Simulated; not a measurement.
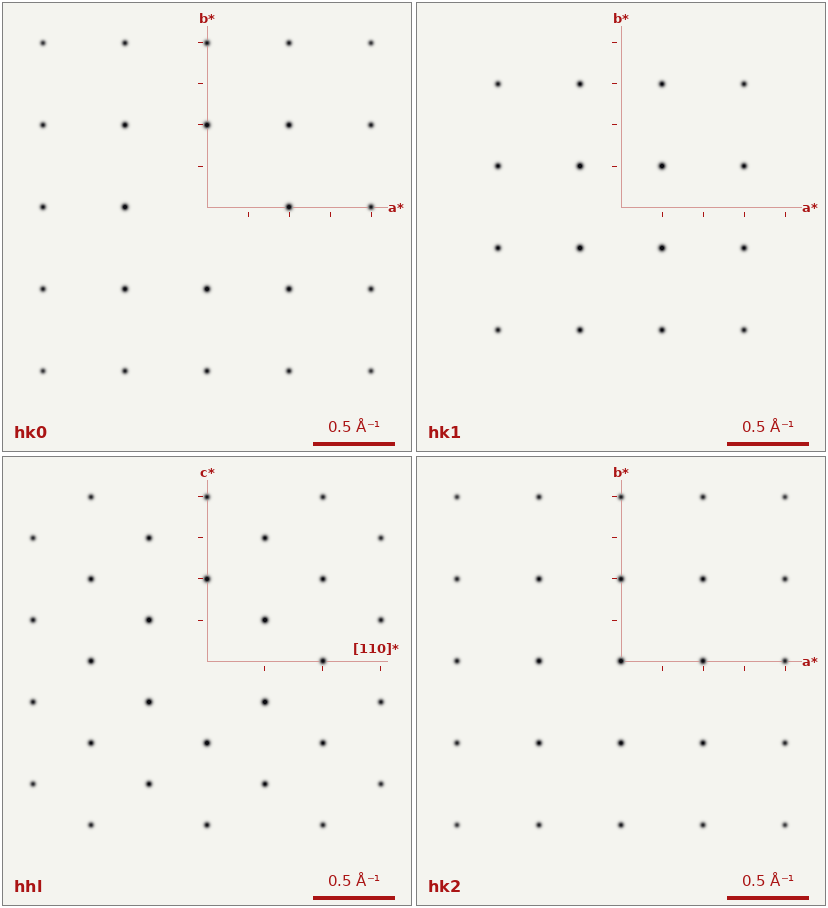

Four undistorted layers of reciprocal space, calculated for a single crystal (X-rays, kinematic |F|², B = 0.5 Å²). Tick marks count the reciprocal lattice steps of the conventional cell along each axis.

The compound is Pt. Structure: the geometry relaxed with DFT, PAW plane waves, r2scan.

Q: Read the reciprocal cell and give the direct cell.

A: a* = 0.254, b* = 0.254, c* = 0.254 Å⁻¹; the cell is cubic with a = 3.94 Å.

Q: Which reflection conditions do the layers show?

A: Reflections are present only under these conditions. hkl: h + k = 2n, h + l = 2n; hk0: h = 2n, k = 2n; hhl: h + l = 2n; h00: h = 2n. The lattice is face-centred (F).

Q: Which space groups fit?

A: The intensities have Laue symmetry m-3m (the hk0 layer shows 4mm, hk1 shows 4mm). With these conditions the candidates are F432 (No. 209), F-43m (No. 216), Fm-3m (No. 225). Diffraction geometry alone does not choose among them; the structure has Fm-3m.

Time and hardware: the run behind this took 10 s of wall time on 2 threads of Arm Neoverse V2. Command: `dft run input.yaml --threads 2 --pin off --max-ram 3584MiB --backend cpu --events-out ev --progress --plain --runs-dir out`. The host was shared, so the time is rough. The program was a development build.
